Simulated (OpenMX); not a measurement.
Be

Input file:

```
System.CurrrentDirectory             ./
System.Name                          Be
DATA.PATH                            ./DFT_DATA13
level.of.stdout                      1
level.of.fileout                     1
Species.Number                       1
<Definition.of.Atomic.Species
  Be  Be7.0-s2p1             Be_PBE13
Definition.of.Atomic.Species>

Atoms.Number                         2
Atoms.SpeciesAndCoordinates.Unit     FRAC
<Atoms.SpeciesAndCoordinates
    1  Be    0.6784292284    0.3333333333    0.7617625617   1.000  1.000
    2  Be    0.3333333333    0.6666666667    0.2500000000   1.000  1.000
Atoms.SpeciesAndCoordinates>

Atoms.UnitVectors.Unit               Ang
<Atoms.UnitVectors
     2.2853000000    0.0000000000    0.0000000000
    -1.1426500000    1.9791278553    0.0000000000
     0.0000000000    0.0000000000    3.5842000000
Atoms.UnitVectors>

scf.XcType                           GGA-PBE
scf.SpinPolarization                 off
scf.ElectronicTemperature            580.226
scf.energycutoff                     420.0
scf.maxIter                          100
scf.EigenvalueSolver                 band
scf.Kgrid                            9 9 7
scf.Mixing.Type                      rmm-diisk
scf.Init.Mixing.Weight               0.05
scf.Min.Mixing.Weight                0.001
scf.Max.Mixing.Weight                0.3
scf.Mixing.History                   25
scf.Mixing.StartPulay                8
scf.criterion                        1.0e-8
MD.Type                              nomd
scf.fixed.grid                       0.000000000000 0.000000000000 0.000000000000
```

Command:

```sh
openmx Be.dat -nt 1 > Be.std
```

Below, planes, directions and counts refer to the conventional cell (a = 2.29 Å, b = 2.29 Å, c = 3.58 Å, α = 90.00°, β = 90.00°, γ = 120.00°).

Space group P-1; changed on purpose from its base cell (atom 1 moved by [0.0269, 0.0, 0.0422] A); not relaxed (largest force 0.4 eV/Å).

Theory: OpenMX, Kohn-Sham DFT of a periodic cell, PBE, OpenMX 2013 PBE set.

What will maps of the valence pseudo-density show?

Be–Be (2.18 Å): ρ is about 0.28 e/Å³ halfway.
Be–Be (2.25 Å): ρ at the midpoint is about 0.26 e/Å³.

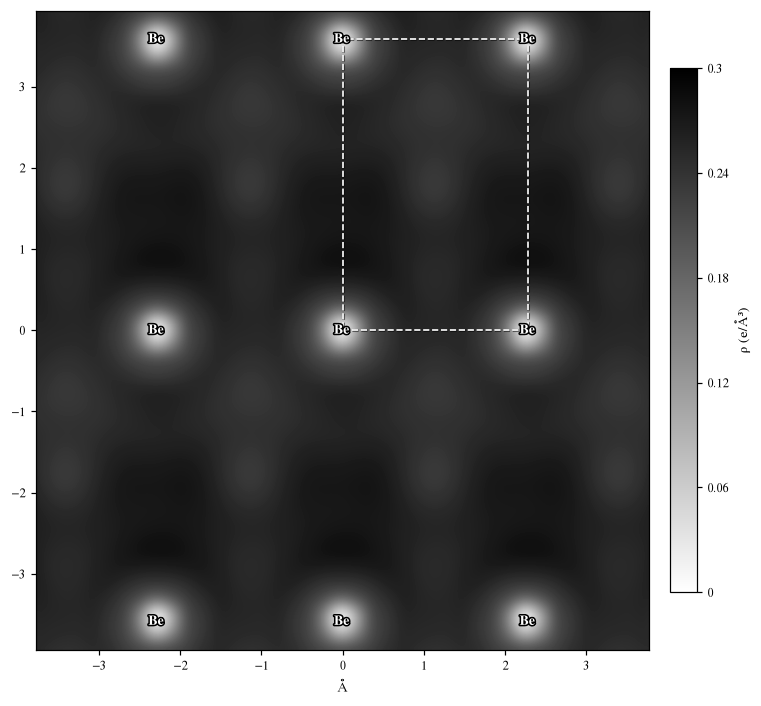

Computed valence pseudo-density on the (010) plane of the conventional cell. Atoms just off the plane (Be, 0.7 Å away) can leave unmarked features too.

Core electrons are replaced by pseudopotentials, and the valence fields are smoothed inside the atomic spheres.

The PBE single point behind this (2 atoms in its input) took 28 s (wall time) on one thread of Arm Neoverse V2. The host was shared, so the time is rough.
